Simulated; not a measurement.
Consider Zr$_{2}$Rh.

Input

```
crystal:
  lattice:
    - [-3.3298699317, 3.3298699317, 2.9541532546]
    - [3.3298699317, -3.3298699317, 2.9541532546]
    - [3.3298699317, 3.3298699317, -2.9541532546]
  atoms:
    - { symbol: Zr, position: [0.6727925445, 0.1727925445, 0.8455850891] }
    - { symbol: Zr, position: [0.1727925445, 0.3272074555, 0.5] }
    - { symbol: Zr, position: [0.3272074555, 0.8272074555, 0.1544149109] }
    - { symbol: Zr, position: [0.8272074555, 0.6727925445, 0.5] }
    - { symbol: Rh, position: [0.25, 0.25, 0.0] }
    - { symbol: Rh, position: [0.75, 0.75, 0.0] }
basis:
  ecutwfc: 500
kpoints:
  mp_grid: { grid: [8, 8, 8] }
hamiltonian:
  xc: r2scan
scf:
  occupations: { method: gaussian, width: 0.1 }
output:
  forces: true
  stress: true
  eigenvalues: true
  write_density: true
  write_potential: true
  elf: true
  volumetric_format: npy
relax:
  adjacent_minimum: "off"
  f_tol: 0.01
  max_steps: 30
  cell: { stress_tol: 0.1, fix: [volume] }
```

Run with:

```sh
dft run input.yaml --threads 1 --pin off --max-ram 2560MiB --backend cpu --events-out ev --progress --plain --runs-dir out
```

Below, planes, directions and counts refer to the conventional cell (a = 6.65 Å, b = 6.65 Å, c = 5.93 Å, α = 90.00°, β = 90.00°, γ = 90.00°).

The fields are those of the run's last geometry, not of the input's.

Space group I4/mcm; changed on purpose from its base cell (volume × 1.10, shape and atoms relaxed); computed pressure about −10 GPa in this cell; computed without spin polarisation.

All numbers below come from DFT r2SCAN, scalar-relativistic, plane waves, PAW.

What will maps of the valence pseudo-density and electron localisation function show?

Zr–Zr (3.28 Å): ρ is about 0.14 e/Å³ halfway; the ELF is about 0.15 at the midpoint; no shared electron pair shows on this line.

Does the calculation give a band gap?

It has no gap at the Fermi level at this level of theory.

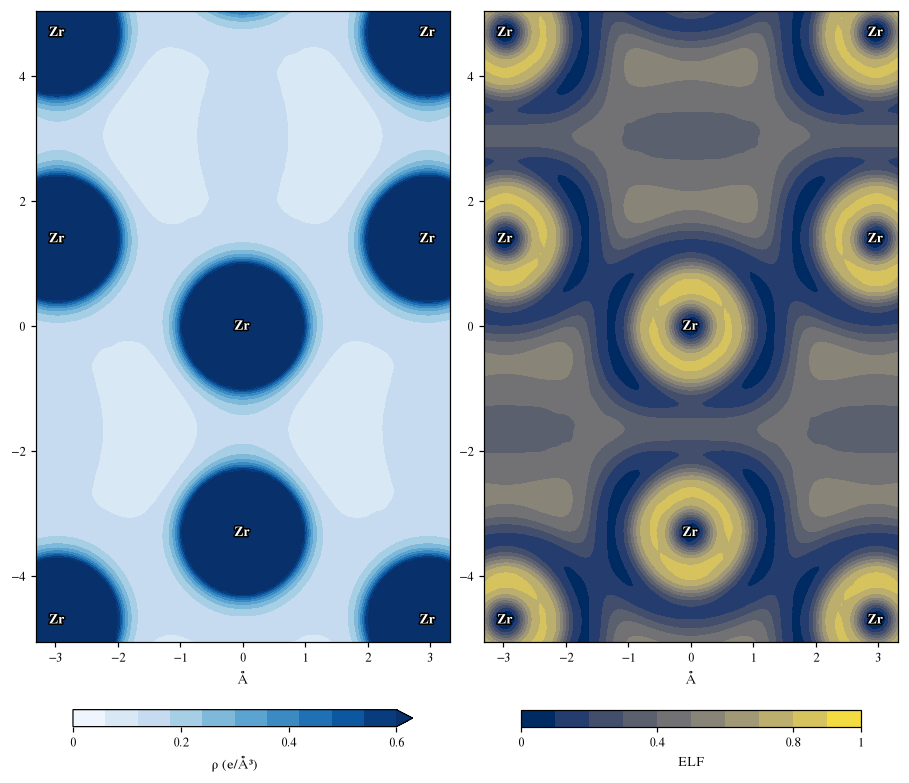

Computed valence pseudo-density and electron localisation function on the (11̄0) plane of the conventional cell, in this order. 

Core electrons are frozen (PAW), and the valence fields are smoothed inside the atomic spheres.

Time and hardware: the r2SCAN fixed-volume relaxation behind this (6 atoms in its input) took 2.7 min of wall time on one thread of Arm Neoverse V2, with a peak memory of 1 GiB. The host was shared, so the time is rough. The program was a development build.
